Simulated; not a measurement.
Consider this structure.

```yaml
crystal:
  lattice:
    - [2.92928, 0.00000, 0.00000]
    - [0.00000, 2.92928, 0.00000]
    - [0.00000, 0.00000, 2.92928]
  atoms:
    - { symbol: Al, position: [0.00000, 0.00000, 0.00000] }
    - { symbol: Ru, position: [0.50000, 0.50000, 0.50000] }
```

Question: What would you see if this were drawn?

Answer: The solid is AlRu. Space group: Pm-3m (No. 221). Lattice: primitive cubic. This arrangement goes by the name caesium chloride (CsCl, B2) type. There are 2 atoms in the cell: 1 Al, 1 Ru. Each Al has eight Ru in a cubic arrangement at 2.54 Å. Ru bonds to eight Al in a cubic arrangement at 2.54 Å. Some metal-metal contacts may not be counted. The bonds build a three-dimensional framework.

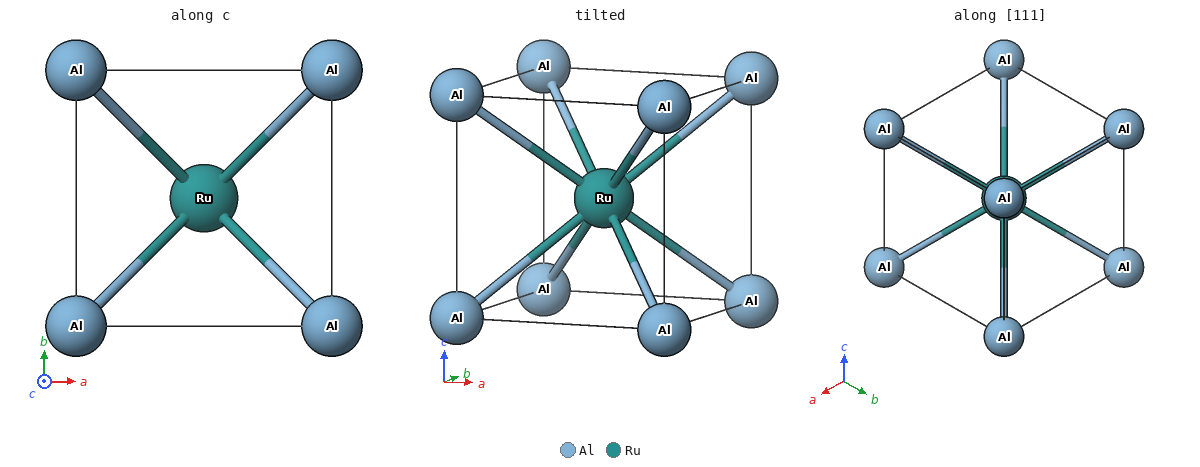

We look at a ball-and-stick model of the crystal along the c axis, slightly off an axis and along [111]. Lines trace the edges of the conventional unit cell. Colours: aluminium light blue, ruthenium teal.

The initial geometry was a structure as deposited in the Crystallography Open Database. The cell was then strained or its atoms displaced on purpose. It went into a calculation with the program.

At this level of theory the cell isn't at rest (compressed, at 13 GPa), so its distances can differ from those at equilibrium, the more so the softer the solid.

Timing: the r2SCAN single point behind this (2 atoms in its input) needed 11 s on one thread (processor not recorded). Command: `dft run input.yaml --threads 1 --pin off --max-ram 1331MiB --backend cpu --events-out ev --progress --plain --runs-dir out`. The program was a development build.
